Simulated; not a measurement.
# HgO: how the settings move a single-point run

Aim: see which settings change the result for HgO, by how much, and at what cost.

Computed with an electronic-structure code (reference: DFT, PBEsol, plane waves, PAW, unless a step's input says otherwise).

### 1 The system as given

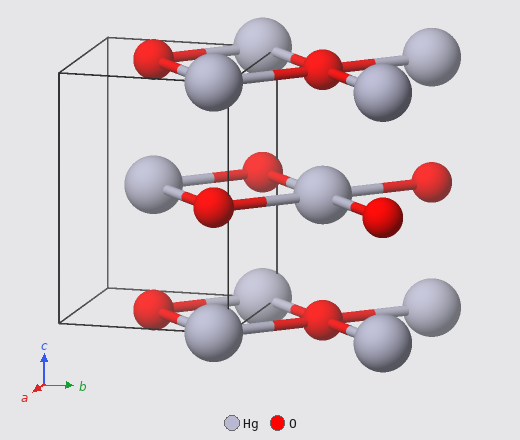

Start, viewed slightly off an axis; mercury light grey, oxygen red. 1×2×1 cells are drawn. Atoms on the faces are drawn again on the opposite ones. The cell drawn here is the conventional one.

As a file:

```
CELL_PARAMETERS angstrom
-1.69304 2.46404 1.69309
1.69304 -2.46404 1.69309
1.69304 2.46404 -1.69309
ATOMIC_POSITIONS crystal
Hg 0.08500 0.08500 0.00000
O 0.58500 0.08500 0.50000
```

### 2 Baseline

File input.yaml:

```yaml
crystal:
  lattice:
    - [-1.6930350784, 2.4640447998, 1.6930940089]
    - [1.6930350784, -2.4640447998, 1.6930940089]
    - [1.6930350784, 2.4640447998, -1.6930940089]
  atoms:
    - { symbol: Hg, position: [0.085, 0.085, 0.0] }
    - { symbol: O, position: [0.585, 0.085, 0.5] }
kpoints:
  mp_grid: { grid: [8, 8, 8] }
hamiltonian:
  xc: pbesol
scf:
  occupations: { method: fermi_dirac, width: 0.02 }
  n_extra_bands: 4
output:
  forces: true
  stress: true
  eigenvalues: true
  write_density: true
  write_potential: true
  elf: true
  volumetric_format: npy
```

Command:

```sh
dft run input.yaml --threads 4 --pin off --max-ram 3686MiB --backend cpu --events-out ev --progress --plain --runs-dir out
```

From the output:

```text
[...]
Basis set: ecut = 420 eV, 537 PW (Γ), exchange–correlation on 48×48×48 points (8 copies of the dense FFT grid, shifted against one another)
[...]
k-points: 95 of 512
[...]
SCF iter   1: F=—  HF=-14226.749821 eV  |F-HF|=—  |Δ(HF+E_count)|=         —  Δρ=1.43e-2  dr2=4.83e-2  ethr=1.77e-3  ⟨swp⟩=5.2  Hψ=7441  notcnv=0
preconditioner: auto → Kerker (q_TF=auto, 2.691 Å⁻¹)  [metal: Δε(μ)=0.015 eV  Ē_g=13.704 eV  σ=0.020 eV  W_gap=0.18  n_scr=14 (ndim 8)  ℏωp=29.6 eV  f_vac=0.000  D(μ)=0.61/eV (n_scr^D=0)]
SCF iter   2: F=—  HF=-14226.738579 eV  |F-HF|=—  |Δ(HF+E_count)|=   1.12e-2  Δρ=2.64e-3  dr2=1.95e-3  ethr=1.86e-4  ⟨swp⟩=2.0  Hψ=2828  notcnv=0
[...]
SCF iter   5: F=—  HF=-14226.738277 eV  |F-HF|=—  |Δ(HF+E_count)|=   1.34e-5  Δρ=8.35e-5  dr2=1.44e-6  ethr=1.31e-7  ⟨swp⟩=2.5  Hψ=2448  notcnv=0
SCF iter   6: F=-14226.738278 eV  HF=-14226.738278 eV  |F-HF|=2.56e-8  |Δ(HF+E_count)|=   1.26e-6  Δρ=2.11e-5  dr2=7.93e-8  ethr=3.85e-10  ⟨swp⟩=5.8  Hψ=9535  notcnv=0
[...]
SCF converged after 6 iterations
Free energy (F): -14226.738278 eV
[...]
E sigma→0 (E₀):  -14226.737906 eV
[...]
Fermi energy:    13.444511 eV
[...]
  P = ⅓ Tr σ = -0.0957 GPa (-0.957 kbar)
[...]
```

Run time: 0.83 s. Hardware: 4 threads of an Arm CPU, shared host; peak memory 0.33 GiB.

### 3 Changing settings: mp_grid.grid [3, 3, 3]

input.yaml, as its differences from that of step 2:

```diff
@@ -9,3 +9,3 @@
 kpoints:
-  mp_grid: { grid: [8, 8, 8] }
+  mp_grid: { grid: [3, 3, 3] }
 hamiltonian:
@@ -19,5 +19 @@
   eigenvalues: true
-  write_density: true
-  write_potential: true
-  elf: true
-  volumetric_format: npy
```

Command:

```sh
dft run input.yaml --threads 4 --pin off --max-ram 3686MiB --backend cpu --events-out ev --progress --plain --runs-dir out
```

What it wrote:

```text
Warning: 8 symmetry operations that the atoms keep within the bar at which the run's group was sought (crystal.symmetry.tolerance 1.0e-5, or twice it) were not taken beside the 8 unitary ones that the detection took (of a slab, those that keep its plane). If the more symmetric cell is meant, write the vectors of crystal.lattice to more decimals, or, with the positions in fractional coordinates, give it by lengths and angles (which lays the cell in the standard orientation, to which the deck's other Cartesian keys then refer), with the lengths that are meant to be equal typed equal, the angles likewise, and each angle that the symmetry fixes typed at its exact value (of a frozen-density pass: in the run whose state it reads). The detection then takes those 8 too, where the atoms keep them as a group. The lattice (crystal.lattice as typed, or as saved on a frozen-density pass laid at its state's geometry) misses each of them by more than the tolerance, the farthest off changing a squared length by the fraction 7.0e-5. The run does not impose them: its cell is that one, or, where this deck is also told that its lattice was moved onto its group, that cell laid onto the operations that were taken. If the cell is strained on purpose, what lies past the tolerance is rightly left out.
Warning: RAYON_NUM_THREADS=4 ignored (pool sized by the plan → 4); use --threads N
scf.n_extra_bands = 4 over 13 filled bands (N_el = 26.0): the run solves 17 bands
Engine: dft, aarch64-unknown-linux-gnu
Pseudopotentials: kind: paw
Pseudopotential: Hg, paw, valence charge 20, recommended cutoff 420 eV (normal), Hg.paw
Pseudopotential: O, paw, valence charge 6, recommended cutoff 420 eV (normal), O.paw
Functional definition: PBEsol
  exchange = pbesol_x
  correlation = pbesol_c
Crystal: 2 atoms, lattice volume = 28.252 Å³
Basis set: ecut = 420 eV, 537 PW (Γ), exchange–correlation on 48×48×48 points (8 copies of the dense FFT grid, shifted against one another)
Bands: 17, of which v1, the nominal top of the filled ones, is band 13 counted from 1 (12 counted from 0)
Symmetry: 8 space group operations
Space group: Immm (ITA 71), of the structure as read, at distance tolerance 3.0e-5 Å
k-points: 8 of 27
Non-local potential: Hg, projectors of the file, l = 0: 3, l = 1: 2, l = 2: 2, l = 3: 1
Non-local potential: O, projectors of the file, l = 0: 2, l = 1: 2, l = 2: 1
PAW form: soft (Blöchl's): semilocal exchange-correlation on the pseudo side does not see the compensation charge
PAW frozen core: Hg, regenerated for the run's functional, and the local potential with it (the file was generated under x = pbe(κ = 0.804, μ = 0.2195149727645171), c = pbe(β = 0.06672455060314922))
PAW frozen core: O, regenerated for the run's functional, and the local potential with it (the file was generated under x = pbe(κ = 0.804, μ = 0.2195149727645171), c = pbe(β = 0.06672455060314922))
PAW one-centre angular grid: Hg, 590 points (default); XC on 64 Gauss nodes
PAW one-centre angular grid: O, 110 points (default); XC on 64 Gauss nodes
Initial density: superposition of atomic densities (neutral atoms: chi_scale 0, normalization atom), corrected by the library's trained network
Initial wavefunctions: pseudopotential atomic-orbital guess
Functional: x = pbesol(κ = 0.804, μ = 0.12345679012345678), c = pbesol(β = 0.046)
SCF iter   1: F=—  HF=-14226.666467 eV  |F-HF|=—  |Δ(HF+E_count)|=         —  Δρ=9.52e-3  dr2=1.82e-2  ethr=1.77e-3  ⟨swp⟩=5.4  Hψ=607  notcnv=0
preconditioner: auto → none  [insulator: Δε(μ)=2.224 eV  Ē_g=13.880 eV  σ=0.020 eV  W_gap=0.88  n_scr=14 (ndim 8)  ℏωp=29.6 eV  f_vac=0.000  D(μ)=3.24/eV (n_scr^D=58)  ε∞_Penn≈5.6]
SCF iter   2: F=—  HF=-14226.662495 eV  |F-HF|=—  |Δ(HF+E_count)|=   3.97e-3  Δρ=3.30e-3  dr2=2.33e-3  ethr=7.01e-5  ⟨swp⟩=2.6  Hψ=281  notcnv=0
SCF iter   3: F=—  HF=-14226.662002 eV  |F-HF|=—  |Δ(HF+E_count)|=   4.93e-4  Δρ=4.75e-4  dr2=4.92e-5  ethr=8.96e-6  ⟨swp⟩=2.0  Hψ=228  notcnv=0
SCF iter   4: F=—  HF=-14226.661986 eV  |F-HF|=—  |Δ(HF+E_count)|=   1.55e-5  Δρ=1.69e-4  dr2=3.23e-6  ethr=1.89e-7  ⟨swp⟩=2.0  Hψ=182  notcnv=0
iter 5 did not close the SCF: its close was put off for the readings that it lacked (scf_convergence_deferred on its scf_iter line)
SCF iter   5: F=-14226.661988 eV  HF=-14226.661988 eV  |F-HF|=1.70e-8  |Δ(HF+E_count)|=   1.86e-6  Δρ=1.32e-5  dr2=2.74e-8  ethr=1.24e-8  ⟨swp⟩=2.1  Hψ=218  notcnv=0
SCF iter   6: F=-14226.661988 eV  HF=-14226.661988 eV  |F-HF|=2.20e-9  |Δ(HF+E_count)|=   1.67e-9  Δρ=4.37e-6  dr2=2.85e-9  ethr=1.05e-10  ⟨swp⟩=2.0  Hψ=446  notcnv=0
SCF 1 converged in 6 iterations: F = -14226.661988 eV  dr2 = 2.85e-9
SCF converged after 6 iterations
Free energy (F): -14226.661988 eV
Harris-Foulkes:  -14226.661988 eV  (|F-HF|=2.20e-9)
Internal energy: -14226.657473 eV  (E = F + TS)
E sigma→0 (E₀):  -14226.659731 eV
Entropy (-TS):   -0.004516 eV (-2.258 meV/atom)
Fermi energy:    13.119417 eV
--- Per-component energies (eV) ---
  E_band       = -354.280681
  E_kinetic    = 774.723686
  E_local      = -2616.483290  (includes V_loc(G=0)·N_el)
  E_nonlocal   = 127.977370
  E_hartree    = 1094.958259
  E_xc         = -289.882826
  E_vxc        = -352.704839  (∫ρ·V_xc dr)
  E_paw        = -9952.538164  (= ΣΔE_a)
  E_vpaw       = -477.713059  (= ΣTr[D̂ρ^β])
  E_aug_tail   = 0.003190  (compensation charges beyond the density's cutoff)
  E_ewald      = -3365.779637
  E_core_change = 0.363939  (= ΣΔE_core)
  E_smearing   = -0.004516  (= −TS)
  E_closure    = -0.000000  (closes the sum)
  Σ components = -14226.661988   (vs F -14226.661988, Δ=0.00e0)
--- Forces (eV/Å), atoms counted from 1 ---
  atom   1  Hg    -0.00000000     0.00000000    -0.00000000
  atom   2  O      0.00000000     0.00000000    -0.00000000
  max |Σ_I F_I| component: 1.33e-26 eV/Å
--- Stress (GPa, compression-positive) ---
        0.408242       0.000000       0.000000
        0.000000       1.093543      -0.000000
        0.000000      -0.000000       0.406546
  P = ⅓ Tr σ = 0.6361 GPa (6.361 kbar)
--- Band table (eV; the first three rows and the last of 8) ---
  k-point 0: bands = ["-99.9582", "-48.4078", "-48.4078", "-48.3881", "-4.3198", "7.6198", "7.7434", "7.7435", "8.0890", "8.1336", "10.8243", "11.3679", "11.3682", "11.5461", "26.5338", "29.6882", "30.4655"]
  k-point 1: bands = ["-99.9579", "-48.4181", "-48.4094", "-48.3924", "-3.7471", "6.3423", "6.9669", "7.0103", "8.2755", "8.3008", "9.4731", "12.9731", "13.0804", "15.5064", "20.5542", "24.9556", "25.4535"]
  k-point 2: bands = ["-99.9578", "-48.4196", "-48.4136", "-48.3927", "-3.7665", "6.9754", "7.2365", "8.2082", "8.2317", "8.4003", "9.9633", "11.0005", "11.2121", "15.6814", "21.1175", "25.2333", "25.2750"]
  k-point 7: bands = ["-99.9577", "-48.4195", "-48.4116", "-48.3987", "-3.5750", "6.5594", "7.1444", "7.4466", "8.4145", "8.4717", "10.0847", "10.6349", "12.8064", "17.0804", "20.1721", "20.9629", "25.0846"]
```

Wall time 0.3 s (4 threads of an Arm CPU, shared host); peak memory 0.27 GiB.

Changing the k-point mesh moves the energy by +38.1 meV/atom, and the pressure goes from -0.1 to 0.6 GPa. Sampling errors of the energy have no fixed sign.

### 4 Changed: xc lda

input.yaml, as its differences from that of step 2:

```diff
@@ -11,3 +11,3 @@
 hamiltonian:
-  xc: pbesol
+  xc: lda
 scf:
@@ -19,5 +19 @@
   eigenvalues: true
-  write_density: true
-  write_potential: true
-  elf: true
-  volumetric_format: npy
```

Command:

```sh
dft run input.yaml --threads 4 --pin off --max-ram 3686MiB --backend cpu --events-out ev --progress --plain --runs-dir out
```

What it wrote:

```text
Warning: 8 symmetry operations that the atoms keep within the bar at which the run's group was sought (crystal.symmetry.tolerance 1.0e-5, or twice it) were not taken beside the 8 unitary ones that the detection took (of a slab, those that keep its plane). If the more symmetric cell is meant, write the vectors of crystal.lattice to more decimals, or, with the positions in fractional coordinates, give it by lengths and angles (which lays the cell in the standard orientation, to which the deck's other Cartesian keys then refer), with the lengths that are meant to be equal typed equal, the angles likewise, and each angle that the symmetry fixes typed at its exact value (of a frozen-density pass: in the run whose state it reads). The detection then takes those 8 too, where the atoms keep them as a group. The lattice (crystal.lattice as typed, or as saved on a frozen-density pass laid at its state's geometry) misses each of them by more than the tolerance, the farthest off changing a squared length by the fraction 7.0e-5. The run does not impose them: its cell is that one, or, where this deck is also told that its lattice was moved onto its group, that cell laid onto the operations that were taken. If the cell is strained on purpose, what lies past the tolerance is rightly left out.
Warning: RAYON_NUM_THREADS=4 ignored (pool sized by the plan → 4); use --threads N
scf.n_extra_bands = 4 over 13 filled bands (N_el = 26.0): the run solves 17 bands
[... 4 set-up lines as earlier in the session ...]
Functional definition: SPW92
  exchange = slater_x
  correlation = pw_c
Crystal: 2 atoms, lattice volume = 28.252 Å³
Basis set: ecut = 420 eV, 537 PW (Γ)
Bands: 17, of which v1, the nominal top of the filled ones, is band 13 counted from 1 (12 counted from 0)
[... 2 set-up lines as earlier in the session ...]
k-points: 95 of 512
[... 9 set-up lines as earlier in the session ...]
Functional: x = slater, c = lda
SCF iter   1: F=—  HF=-14075.561463 eV  |F-HF|=—  |Δ(HF+E_count)|=         —  Δρ=1.62e-2  dr2=6.51e-2  ethr=1.77e-3  ⟨swp⟩=5.1  Hψ=7456  notcnv=0
preconditioner: auto → Kerker (q_TF=auto, 2.691 Å⁻¹)  [metal: Δε(μ)=0.004 eV  Ē_g=13.601 eV  σ=0.020 eV  W_gap=0.05  n_scr=14 (ndim 8)  ℏωp=29.6 eV  f_vac=0.000  D(μ)=0.58/eV (n_scr^D=0)]
SCF iter   2: F=—  HF=-14075.545962 eV  |F-HF|=—  |Δ(HF+E_count)|=   1.55e-2  Δρ=4.12e-3  dr2=3.67e-3  ethr=2.51e-4  ⟨swp⟩=2.0  Hψ=2762  notcnv=0
SCF iter   3: F=—  HF=-14075.545079 eV  |F-HF|=—  |Δ(HF+E_count)|=   8.83e-4  Δρ=2.08e-3  dr2=1.03e-3  ethr=1.41e-5  ⟨swp⟩=2.6  Hψ=2393  notcnv=0
SCF iter   4: F=—  HF=-14075.544748 eV  |F-HF|=—  |Δ(HF+E_count)|=   3.31e-4  Δρ=4.27e-4  dr2=4.92e-5  ethr=3.98e-6  ⟨swp⟩=2.4  Hψ=2153  notcnv=0
SCF iter   5: F=—  HF=-14075.544745 eV  |F-HF|=—  |Δ(HF+E_count)|=   2.52e-6  Δρ=1.26e-4  dr2=3.16e-6  ethr=1.89e-7  ⟨swp⟩=1.3  Hψ=1803  notcnv=0
SCF iter   6: F=-14075.544746 eV  HF=-14075.544746 eV  |F-HF|=9.23e-9  |Δ(HF+E_count)|=   8.00e-7  Δρ=2.21e-5  dr2=8.77e-8  ethr=3.85e-10  ⟨swp⟩=3.0  Hψ=6514  notcnv=0
SCF 1 converged in 6 iterations: F = -14075.544746 eV  dr2 = 8.77e-8
SCF converged after 6 iterations
Free energy (F): -14075.544746 eV
Harris-Foulkes:  -14075.544746 eV  (|F-HF|=9.23e-9)
Internal energy: -14075.543986 eV  (E = F + TS)
E sigma→0 (E₀):  -14075.544366 eV
Entropy (-TS):   -0.000760 eV (-0.380 meV/atom)
Fermi energy:    13.201238 eV
--- Per-component energies (eV) ---
  E_band       = -360.827389
  E_kinetic    = 773.876627
  E_local      = -2620.215015  (includes V_loc(G=0)·N_el)
  E_nonlocal   = 133.341686
  E_hartree    = 1093.510125
  E_xc         = -289.497752
  E_vxc        = -352.687766  (∫ρ·V_xc dr)
  E_paw        = -9801.456222  (= ΣΔE_a)
  E_vpaw       = -482.178911  (= ΣTr[D̂ρ^β])
  E_aug_tail   = 0.003187  (compensation charges beyond the density's cutoff)
  E_ewald      = -3365.779637
  E_core_change = 0.673014  (= ΣΔE_core)
  E_smearing   = -0.000760  (= −TS)
  E_closure    = -0.000000  (closes the sum)
  Σ components = -14075.544746   (vs F -14075.544746, Δ=0.00e0)
--- Forces (eV/Å), atoms counted from 1 ---
  atom   1  Hg     0.00000000     0.00000000     0.00000000
  atom   2  O      0.00000000     0.00000000     0.00000000
  max |Σ_I F_I| component: 1.29e-23 eV/Å
--- Stress (GPa, compression-positive) ---
       -5.131004      -0.000000       0.000000
       -0.000000      -4.143308       0.000000
        0.000000       0.000000      -5.132532
  P = ⅓ Tr σ = -4.8023 GPa (-48.023 kbar)
--- Band table (eV; the first three rows and the last of 95) ---
  k-point 0: bands = ["-100.3097", "-48.6528", "-48.6528", "-48.6357", "-4.4490", "7.4074", "7.5306", "7.5307", "7.8681", "7.9139", "10.5769", "11.0300", "11.0302", "11.2026", "26.3340", "29.3128", "30.0872"]
  k-point 1: bands = ["-100.3097", "-48.6547", "-48.6531", "-48.6366", "-4.3410", "7.3154", "7.4488", "7.5023", "7.7361", "7.7362", "9.4799", "11.4334", "11.4959", "12.5222", "25.3472", "27.6029", "28.0370"]
  k-point 2: bands = ["-100.3095", "-48.6596", "-48.6539", "-48.6386", "-4.0672", "6.6506", "7.0230", "7.0401", "7.9005", "7.9034", "9.0811", "12.2054", "12.2504", "14.1835", "22.1835", "25.7960", "26.2738"]
  k-point 94: bands = ["-100.3093", "-48.6587", "-48.6587", "-48.6504", "-3.8439", "6.8135", "8.2509", "8.4806", "8.4806", "8.4984", "8.6057", "10.2608", "10.2611", "13.9416", "20.1781", "25.1203", "25.1210"]
```

Wall time 0.62 s (4 threads of an Arm CPU, shared host); peak memory 0.32 GiB.

Total energies don't compare across a change of functional; the pressure goes from -0.1 to -4.8 GPa. At this fixed cell a lower pressure means that this functional prefers a smaller volume than the reference.

### 5 All runs together

| run | ending | energy change | pressure (GPa) | gap (eV) | force (eV/Å) | cycles | time |
| --- | --- | --- | --- | --- | --- | --- | --- |
| reference | converged | 0 | -0.1 | 0.00 | 0.00 | 6 | 0.83 s |
| 1: mp_grid.grid [3, 3, 3] | converged | +38.1 meV/atom | 0.6 | 0.00 | 0.00 | 6 | 0.3 s |
| 2: xc lda | converged | not comparable | -4.8 | 0.00 | 0.00 | 6 | 0.62 s |

Times don't compare one to one where runs were asked for different outputs or read a saved state (see the inputs); cycles may leave out searches for a lower state.

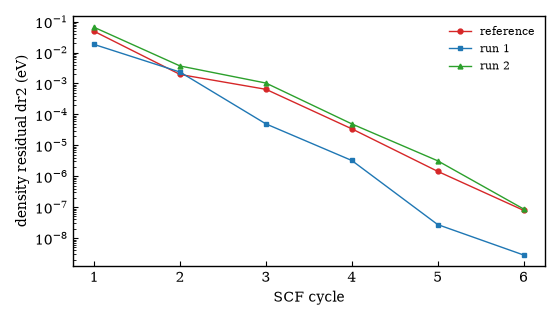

Residual by cycle in the longest SCF loop of each run; runs are numbered as in the table.

**Reading.** «mp_grid.grid [3, 3, 3]» moves the energy by +38.1 meV/atom. Semilocal functionals close small gaps, so the missing gap need not be the real solid's.
